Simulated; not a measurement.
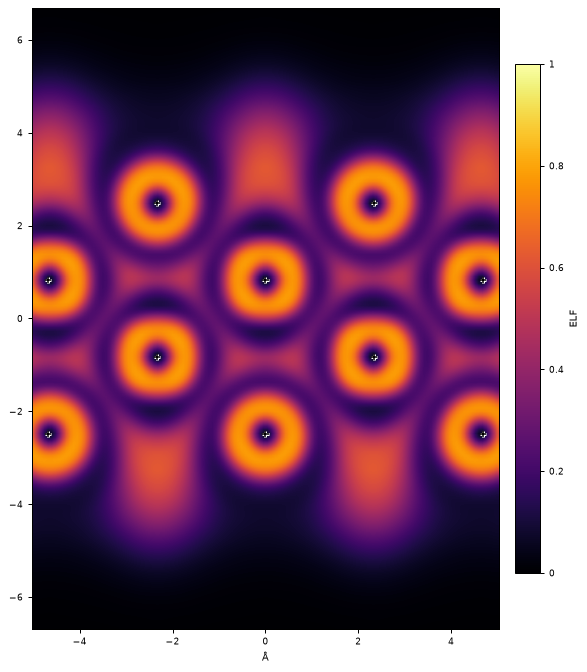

The ELF on a plane through atoms (crosses mark nuclei in the plane).

The calculation used DFT PBE, scalar-relativistic, plane waves, PAW.

Candidates:
A. InSi$_{8}$C$_{8}$ (slab), a = 3.09 Å, b = 3.09 Å, c = 37.35 Å, α = 90.00°, β = 90.00°, γ = 120.00°. Relaxed with some atoms or directions held in place (force components of up to 0.4 eV/Å remain); spin-polarised.
B. Ca, a = 5.52 Å, b = 5.52 Å, c = 5.52 Å, α = 90.00°, β = 90.00°, γ = 90.00°. Space group Fm-3m.
C. Nb (slab), a = 3.31 Å, b = 3.31 Å, c = 19.97 Å, α = 90.00°, β = 90.00°, γ = 90.00°. Not relaxed (largest force 0.8 eV/Å).

**Which candidate gave the map?**

Candidate C: Nb on the (11̄0) plane of the calculation cell, a cut from vacuum to vacuum, which holds Nb. Nb–Nb (2.87 Å): the ELF is about 0.25 at the midpoint (no localised pair shows between them).

Time and hardware: 3 timed runs behind this took 3.5 s to 6.1 min of wall time each, on 1 to 2 threads of AMD EPYC 9R45 (Zen 5) or Intel Xeon at 2.5 GHz (Skylake/Cascade Lake). The hosts were shared, and the program was a development build.
